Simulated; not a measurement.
Zr12Si12H: several calculations on one system

### Relaxation

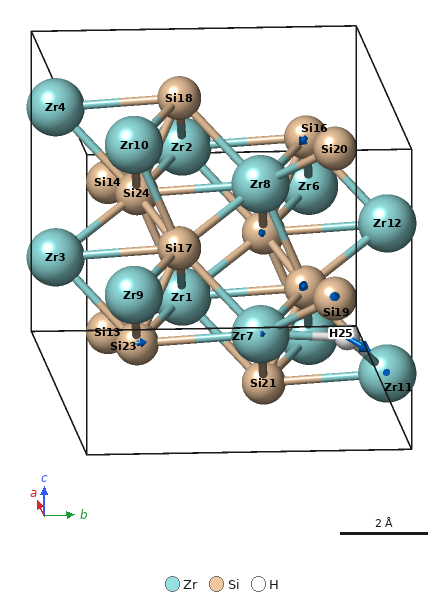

A relaxation of a defect cell of composition Zr12Si12H. The starting structure is drawn; blue arrows show the displacements, magnified 5 times.

A ball-and-stick model of the cell of the calculation, seen from a free direction.

Case: H interstitial, charge +0, atoms relaxed.

Level of theory: DFT PBE, scalar-relativistic, plane waves, PAW. Set-up: plane-wave cutoff 420 eV; k-point mesh 3 × 3 × 3; occupations gaussian; smearing width 0.1 eV; no spin polarisation; atoms relaxed in a fixed cell; force threshold 0.02 eV/Å; at most 60 steps.

What happened in the run?

Answer. The H atom moves most: 0.14 Å along [0 3 −2]. By element the largest moves are H 0.14 Å, Si 0.06 Å, Zr 0.03 Å. The cell stays as it was. Near-neighbour distances that change, for instance: H–Zr 2.270 → 2.143 Å, H–Zr 2.048 → 2.130 Å, H–Zr 2.189 → 2.129 Å, Si–Zr 2.752 → 2.795 Å. Bond angles that change, for instance: Zr–H–Zr 108.4° → 103.5°, Zr–H–Zr 98.9° → 103.6°, Zr–H–Zr 118.0° → 122.0°. Over 3 geometry steps the energy falls by 82.7 meV per cell of the calculation. Largest force component: 0.42 eV/Å at the start, 0.004 eV/Å at the end. Cost: 100 s on 4 threads of Arm Neoverse V2, with other jobs on the host, peak memory 1.6 GiB.

Limits of the set-up: the periodic images lie only 7.5 Å apart, so the values are limited by the cell's size.

### Relaxation

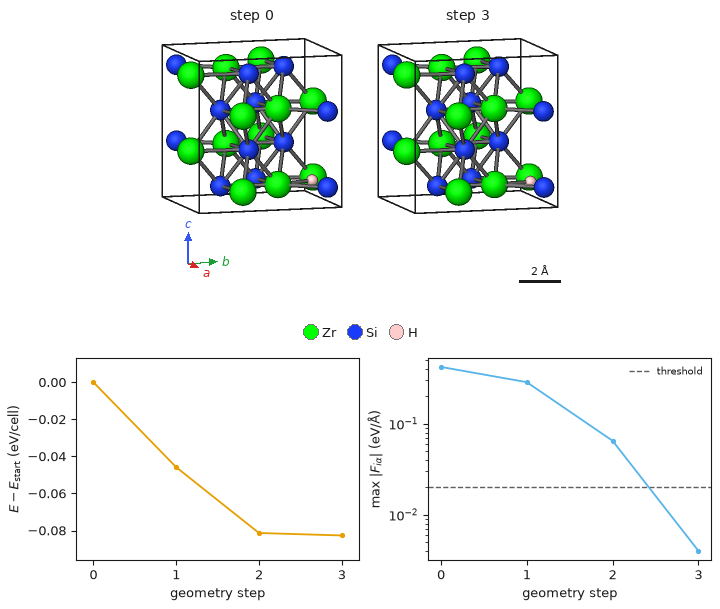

First and last geometry of a relaxation of a defect cell of composition Zr12Si12H, with the history of the run. Style: ball-and-stick. Shown: the cell of the calculation, slightly off an axis.

Level of theory: DFT PBE, scalar-relativistic, plane waves, PAW; settings changed.

Input file:
```yaml
crystal:
  lattice:
    - [-5.6573052786, -4.9807332353, 0.0]
    - [5.6573052786, -4.9807332353, 0.0]
    - [0.0, 0.0, 7.5401892016]
  atoms:
    - { symbol: Zr, position: [0.3548665396, 0.3548665396, 0.375] }
    - { symbol: Zr, position: [0.3548665396, 0.3548665396, 0.875] }
    - { symbol: Zr, position: [0.688199873, 0.0215332063, 0.375] }
    - { symbol: Zr, position: [0.688199873, 0.0215332063, 0.875] }
    - { symbol: Zr, position: [0.0215332063, 0.688199873, 0.375] }
    - { symbol: Zr, position: [0.0215332063, 0.688199873, 0.875] }
    - { symbol: Zr, position: [0.6451334604, 0.6451334604, 0.125] }
    - { symbol: Zr, position: [0.6451334604, 0.6451334604, 0.625] }
    - { symbol: Zr, position: [0.9784667937, 0.311800127, 0.125] }
    - { symbol: Zr, position: [0.9784667937, 0.311800127, 0.625] }
    - { symbol: Zr, position: [0.311800127, 0.9784667937, 0.125] }
    - { symbol: Zr, position: [0.311800127, 0.9784667937, 0.625] }
    - { symbol: Si, position: [0.078593785, 0.078593785, 0.375] }
    - { symbol: Si, position: [0.078593785, 0.078593785, 0.875] }
    - { symbol: Si, position: [0.4119271183, 0.7452604517, 0.375] }
    - { symbol: Si, position: [0.4119271183, 0.7452604517, 0.875] }
    - { symbol: Si, position: [0.7452604517, 0.4119271183, 0.375] }
    - { symbol: Si, position: [0.7452604517, 0.4119271183, 0.875] }
    - { symbol: Si, position: [0.921406215, 0.921406215, 0.125] }
    - { symbol: Si, position: [0.921406215, 0.921406215, 0.625] }
    - { symbol: Si, position: [0.2547395483, 0.5880728817, 0.125] }
    - { symbol: Si, position: [0.2547395483, 0.5880728817, 0.625] }
    - { symbol: Si, position: [0.5880728817, 0.2547395483, 0.125] }
    - { symbol: Si, position: [0.5880728817, 0.2547395483, 0.625] }
    - { symbol: H, position: [0.5818857498, 0.9012185514, 0.1359190081] }
basis:
  ecutwfc: "700 eV"
  xc_grid: 2
kpoints:
  mp_grid: { grid: [3, 3, 3], shift: [0.0, 0.0, 0.0] }
hamiltonian:
  xc: pbe
scf:
  occupations: { method: gaussian, width: 0.1 }
output:
  forces: true
  eigenvalues: true
relax:
  adjacent_minimum: "off"
  f_tol: 0.02
  max_steps: 60
```

Command:
```bash
dft run input.yaml --threads 4 --pin off --max-ram 10240MiB --backend cpu --events-out ev --progress --plain --runs-dir out
```

### Did the run converge, and what did it change?

It converged. H25 moves most: 0.14 Å along [0 3 −2]. By element the largest moves are H 0.14 Å, Si 0.06 Å, Zr 0.03 Å. The cell stays as it was. Near-neighbour distances that change, for instance: Zr4–H25 2.270 → 2.143 Å, Zr7–H25 2.048 → 2.130 Å, Zr11–H25 2.189 → 2.129 Å, Zr3–Si15 2.752 → 2.795 Å. Among the angles between lasting bonds that change: Zr3–H25–Zr7 108.4° → 103.5°, Zr4–H25–Zr11 98.9° → 103.6°, Zr3–H25–Zr4 118.0° → 122.0°. The energy falls by 82.7 meV per cell of the calculation in 3 geometry steps. The largest force component goes from 0.42 to 0.004 eV/Å.

Limits of the set-up: the periodic images lie only 7.5 Å apart, so the values are limited by the cell's size.

### Path

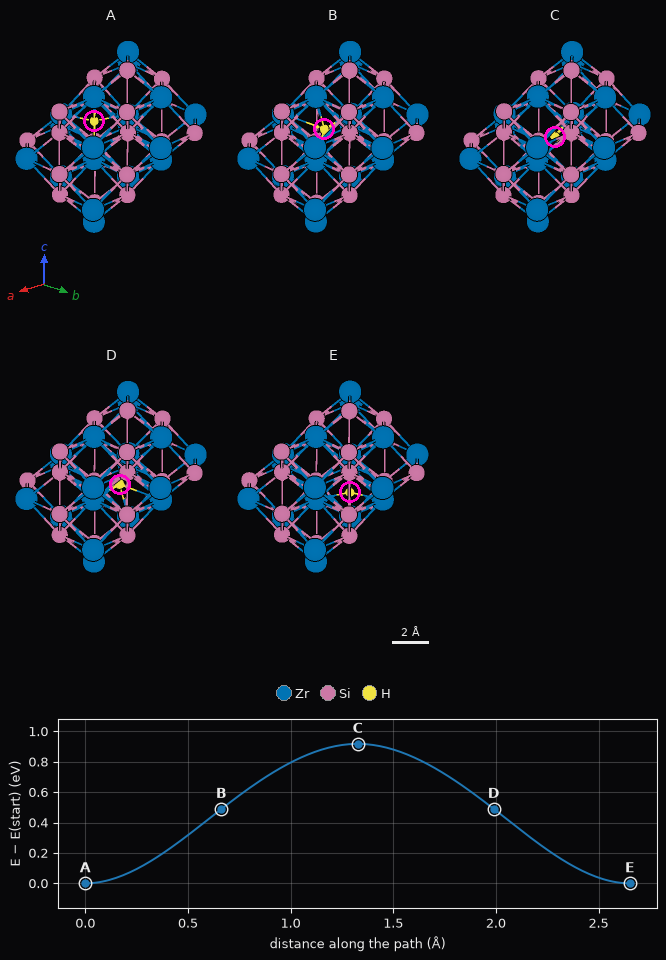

A search for the minimum-energy path of a defect cell of composition Zr₁₂Si₁₂H (25 atoms in the cell) by the nudged elastic band. Images are numbered from 0 (start) to 4 (end). Frames A to E are images 0, 1, 2, 3, 4. A ball-and-stick model of the atoms within 5.5 Å of the middle of the path, seen from a free direction. The moving atom is ringed, with any periodic copies. Bonds to atoms that aren't drawn are left out.

Method: DFT PBE, scalar-relativistic, plane waves, PAW. Settings: plane-wave cutoff 420 eV; k-point mesh 3 × 3 × 3; Gaussian smearing 0.1 eV; 3 movable images; climbing image.

> Describe the mechanism and the energy profile.

The barrier is about 0.92 eV in both directions, with image 2 at the top; the ends have the same energy. The H atom travels furthest, 2.67 Å from end to end, along [−2 2 −3], on a straight line. At the highest image its nearest neighbour (Zr) is 1.79 Å away, against 2.13 Å at the start, and the surrounding atoms stand up to 0.11 Å off the mean of their end positions. The band converged in 4 iterations, with a climbing image at the top.

Limits of the set-up: the periodic images lie only 7.5 Å apart, so the values are limited by the cell's size.

The run took 6.8 min on 4 threads of Arm Neoverse V2, on a shared host, peak memory 3.1 GiB.
